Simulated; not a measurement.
Start from this file.

```yaml
crystal:
  lattice:
    - [5.24053, 0.00000, 0.00000]
    - [0.00000, 3.71072, 0.00000]
    - [-1.16923, 0.00000, 8.81281]
  atoms:
    - { symbol: Hf, position: [0.28355, 0.75000, 0.65084] }
    - { symbol: Hf, position: [0.71645, 0.25000, 0.34916] }
    - { symbol: S, position: [0.87694, 0.75000, 0.17860] }
    - { symbol: S, position: [0.12306, 0.25000, 0.82140] }
    - { symbol: S, position: [0.23781, 0.25000, 0.44547] }
    - { symbol: S, position: [0.76219, 0.75000, 0.55453] }
    - { symbol: S, position: [0.52096, 0.25000, 0.82107] }
    - { symbol: S, position: [0.47904, 0.75000, 0.17893] }
```

**Interpret the file: composition, symmetry and coordination.**

Its composition is HfS3. It is primitive monoclinic, space group P2_1/m (No. 11). With Z = 2, the cell contains 2 Hf, 6 S. Hf is surrounded by eight S at 2.59 to 2.75 Å. S takes three kinds of site: 2e with two Hf and one S in a trigonal pyramidal arrangement (2.60 Å to Hf, 2.09 Å to S); 2e with four Hf at 2.59 to 2.75 Å; 2e with two Hf and one S in a trigonal pyramidal arrangement (2.60 Å to Hf, 2.09 Å to S). Some metal-metal contacts may not be counted. The contacts within bonding distance build HfS3 layers parallel to (001).

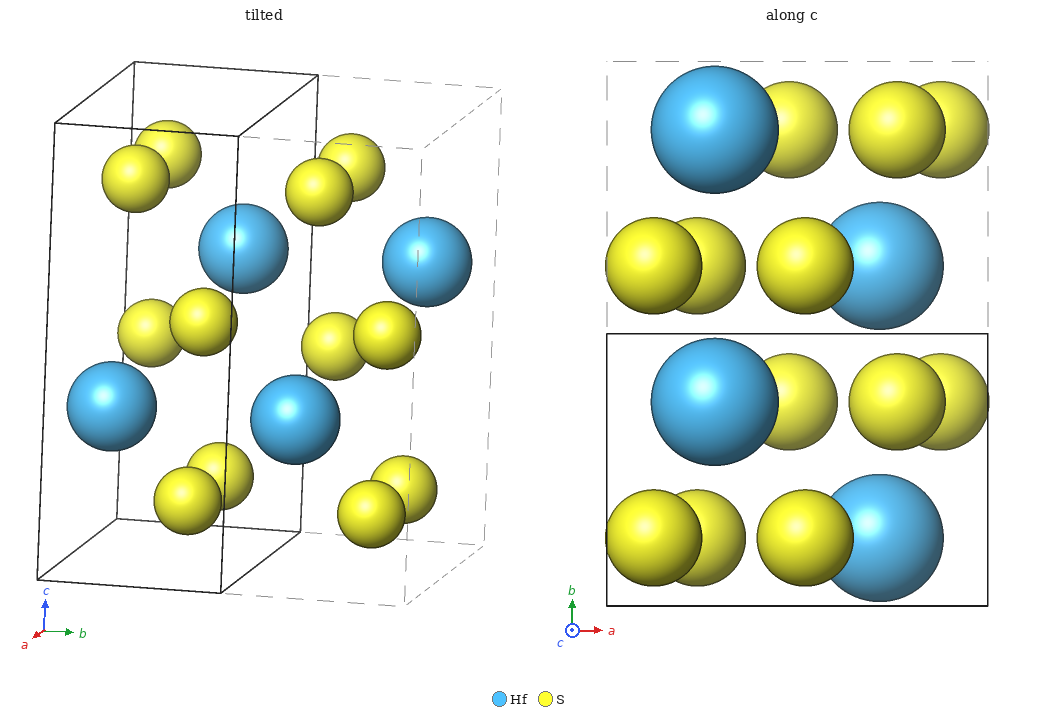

A spheres-only picture of a crystal structure, seen slightly off an axis and along the c axis. The solid box is one conventional unit cell, and 1×2×1 cells are shown.

The initial geometry was a structure listed in the Materials Project. It was relaxed with DFT PBEsol, scalar-relativistic, plane waves, PAW under a constraint or pressure on the cell, so some stress remains.

Time and hardware: the PBEsol cell relaxation behind this (8 atoms in its input) needed 38 s of wall time on 2 threads of AMD EPYC 9R45 (Zen 5), with a peak memory of 0.81 GiB. The command was `dft run input.yaml --threads 2 --pin off --max-ram 5120MiB --backend cpu --events-out ev --progress --plain --runs-dir out`. The host was shared with other jobs. The program was a development build.
